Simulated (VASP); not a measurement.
SmS (space group Fm-3m, No. 225). Coordinates: an entry of the Crystallography Open Database, as set up for an electronic-structure calculation.

```cif
data_structure
_symmetry_space_group_name_H-M 'Fm-3m'
_symmetry_Int_Tables_number 225
_cell_length_a 5.8800
_cell_length_b 5.8800
_cell_length_c 5.8800
_cell_angle_alpha 90.000
_cell_angle_beta 90.000
_cell_angle_gamma 90.000
_cell_volume 203.30
loop_
_atom_site_label
_atom_site_type_symbol
_atom_site_symmetry_multiplicity
_atom_site_Wyckoff_symbol
_atom_site_fract_x
_atom_site_fract_y
_atom_site_fract_z
_atom_site_occupancy
Sm1 Sm 4 b 0.50000 0.00000 0.00000 1
S1 S 4 a 0.00000 0.00000 0.00000 1
```

Bonds are taken as S–Sm below 3.3 Å. The graph is simplified in the usual way: terminal and isolated atoms are pruned, two-connected atoms become edges.

What net does this leave?

The result is a uninodal 6-connected, three-periodic net: Sm and S are 6-connected nodes. It is the pcu net, known from NaCl, ReO3 and the B-X framework of perovskite. It is a single net, without interpenetration.

```json
{"node": "Sm and S", "links": "6", "point symbol": "4^12.6^3", "coordination sequence": "6 18 38 66 102 146 198 258 326 402"}
```

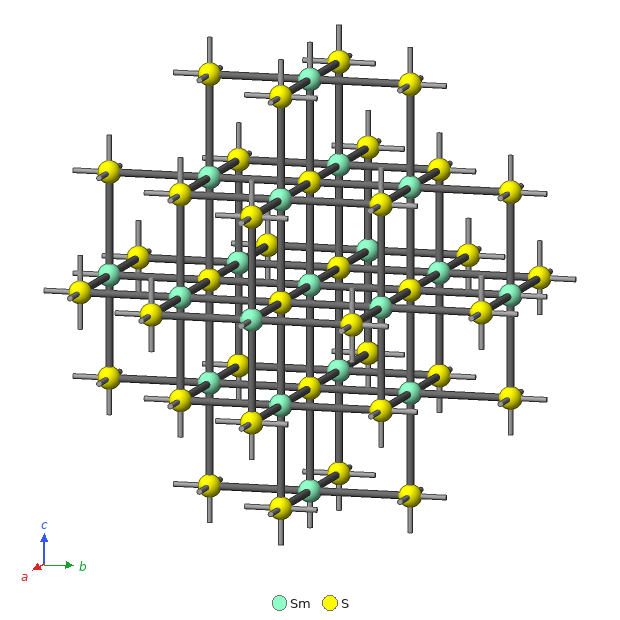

Nodes are coloured by element. Short stubs are edges that leave the cut-out.

The PBEsol single point behind this (2 atoms in its input) took 2 min (wall time) on one MPI rank of Intel Xeon Platinum 8488C (Sapphire Rapids). The command was `mpirun -np 1 vasp_std > vasp.out`. The host was shared with other jobs.
